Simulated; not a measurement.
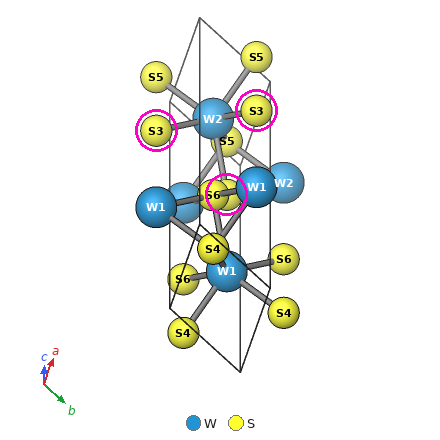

The system is WS₂ (P6_3/mmc, No. 194; 6 atoms in the cell); the picture shows the reference structure. Atom S3 is moved over a plane while all other atoms and the cell stay fixed (its periodic images move with it) (x along [1 0 0], y along [1 2 0], z along [0 0 1] of the conventional cell). The first coordinate is: shift of S3 along y; the second: shift of S3 along z. The scan uses a 5 × 5 grid. At 4 points there is no value. Points are written as (first, second). Energies are in eV per cell, from the lowest grid point. These are results of an electronic-structure code, DFT PBE+D3(BJ), scalar-relativistic, plane waves, PAW, not measurements. Settings: cutoff 420 eV, k-mesh 12×12×4 in the order of the run's cell vectors, gaussian smearing 0.05 eV, no spin polarisation.

Its coordinates:

```
CELL_PARAMETERS angstrom
3.15421 0.00000 0.00000
-1.57710 2.73162 0.00000
0.00000 0.00000 12.13991
ATOMIC_POSITIONS crystal
W 0.33333 0.66667 0.25000
W 0.66667 0.33333 0.75000
S 0.33333 0.66667 0.62029
S 0.66667 0.33333 0.12029
S 0.33333 0.66667 0.87971
S 0.66667 0.33333 0.37971
```

Range: shift of S3 along y from −0.30 to 0.30 Å; shift of S3 along z from −0.30 to 0.30 Å.

Question: Predict the map.

Answer: The lowest grid point is at (0.00 Å, 0.00 Å). No other kind of well shows on this grid. The highest grid point, (0.30 Å, 0.30 Å), lies 2.13 eV above the lowest. Near the minimum the curvatures are about 10 and 19 eV/Å² along the soft and the stiff direction.

```
shift of S3 along z ↓, shift of S3 along y →  −0.30  −0.15  0.00  0.15  0.30
                                        0.30   1.77   1.22  1.01  1.27  2.13
                                        0.15   0.79      –  0.23     –  1.01
                                        0.00   0.40   0.11  0.00  0.12  0.53
                                       −0.15   0.48      –  0.19     –  0.54
                                       −0.30   0.87   0.72  0.66  0.72  0.90
```

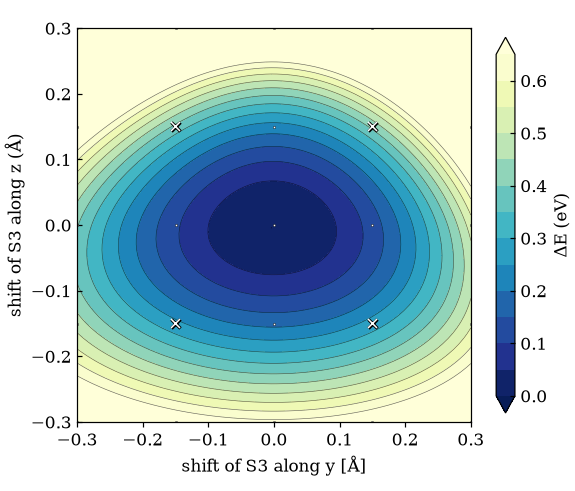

The picture shows filled contours, crosses at grid points without a value, dots at the grid points, one colour for all values above the top of the scale. Between grid points the surface is interpolated.
